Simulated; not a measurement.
Read the following structure.

```yaml
crystal:
  lattice:
    - [4.91528, 0.00000, 0.00000]
    - [-2.45764, 4.25676, 0.00000]
    - [0.00000, 0.00000, 6.23540]
  atoms:
    - { symbol: Si, position: [0.46612, 0.00000, 0.66667] }
    - { symbol: Si, position: [0.00000, 0.46612, 0.33333] }
    - { symbol: Si, position: [0.53388, 0.53388, 0.00000] }
    - { symbol: O, position: [0.27398, 0.41015, 0.22023] }
    - { symbol: O, position: [0.58985, 0.86384, 0.88690] }
    - { symbol: O, position: [0.13616, 0.72602, 0.55356] }
    - { symbol: O, position: [0.41015, 0.27398, 0.77977] }
    - { symbol: O, position: [0.86384, 0.58985, 0.11310] }
    - { symbol: O, position: [0.72602, 0.13616, 0.44644] }
```

### Summarise the structure in words.

The stoichiometry is SiO2. Space group: P3_221 (No. 154). Lattice: primitive hexagonal. Content of the cell: 3 Si, 6 O (Z = 3). The polyhedra are SiO4 tetrahedra; they share corners. Si is surrounded by four O in a distorted tetrahedral arrangement at 1.66 to 1.76 Å. Each O atom is coordinated by two Si in a bent arrangement at 1.66 to 1.76 Å. The bonds build a three-dimensional framework.

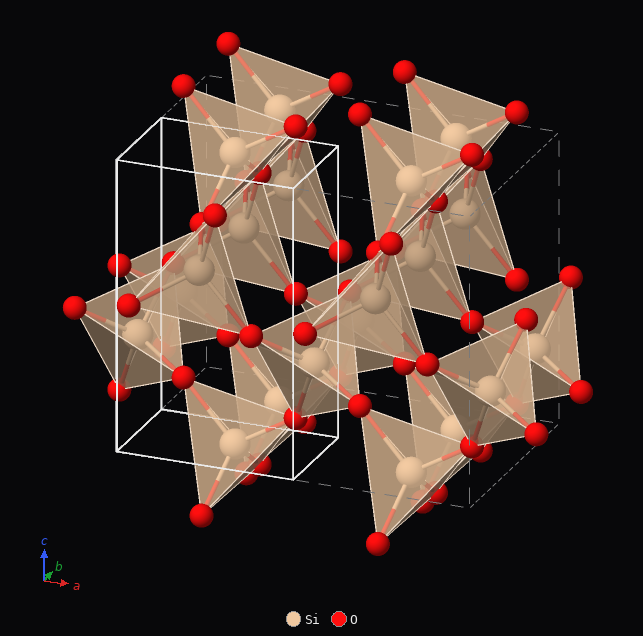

An orthographic polyhedral view of the structure, slightly off an axis. Solid lines give the conventional unit cell, repeated here 2×2×1 times. A few atoms beyond the faces are included. Colours: silicon light orange, oxygen red.

Provenance: a structure as deposited in the Crystallography Open Database. The cell was then strained or its atoms displaced on purpose. It went into a calculation with the program.

At this level of theory the cell isn't at rest (stretched, at -20 GPa and force components up to 1.5 eV/Å), so its distances can differ from those at equilibrium, the more so the softer the solid.

Cost: the PBE+D3(BJ) single point behind this (9 atoms in its input) took 2.7 s of wall time on 2 threads of Intel Xeon Platinum 8488C (Sapphire Rapids), with a peak memory of 0.44 GiB. Command: `dft run input.yaml --threads 2 --pin off --max-ram 5120MiB --backend cpu --events-out ev --progress --plain --runs-dir out`. The host was shared, and the program was a development build.
